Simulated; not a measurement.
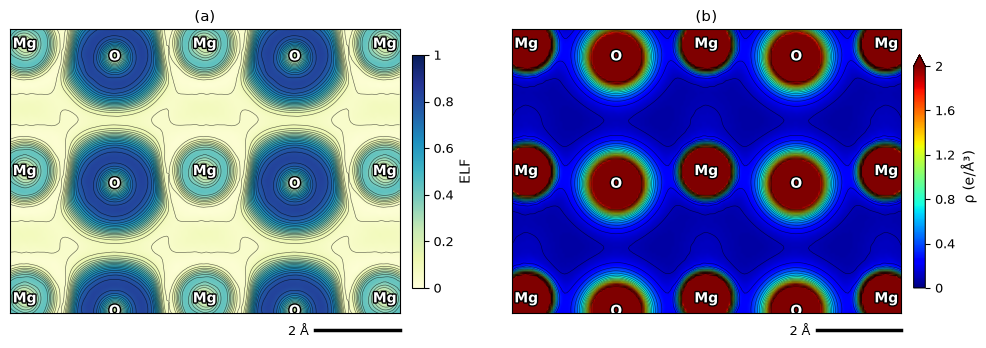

*MgO. (a) ELF; (b) valence charge density (pseudo) on the (100) plane of the conventional cell.*

Space group Imm2; changed on purpose from its base cell (atom 2 (O) moved by (-0.300, +0.000) A along [1 1 0] and z); not relaxed (largest force 1.5 eV/Å); computed pressure about 6 GPa in this cell.

Computed with DFT PBE, scalar-relativistic, plane waves, PAW.

In a PAW calculation such maps are meaningful between the atoms, not at the nuclei.

**What do the fields say about this system?**

Atoms in the plane: Mg and O.
Mg–O (2.16 Å): ρ is about 0.3 e/Å³ halfway; the ELF peaks at about 0.85 in the valence shell of O, 0.6 Å from its nucleus, and is about 0.35 at the midpoint; an ionic contact with no shared pair.
Between the atoms the lowest density in this plane is 0.06 e/Å³.

**Does the calculation make it a metal, or give it a gap?**

It is gapped, with a Kohn–Sham gap of 4.3 eV at the computed k-points (the band edges may lie off the mesh, which would make the gap smaller).

The PBE single point behind this (2 atoms in its input) took 4.5 s of wall time on one thread of Arm Neoverse V2, with a peak memory of 0.31 GiB. Command: `dft run input.yaml --threads 1 --pin off --max-ram 2560MiB --backend cpu --events-out ev --progress --plain --runs-dir out`. The host was shared, and the program was a development build.
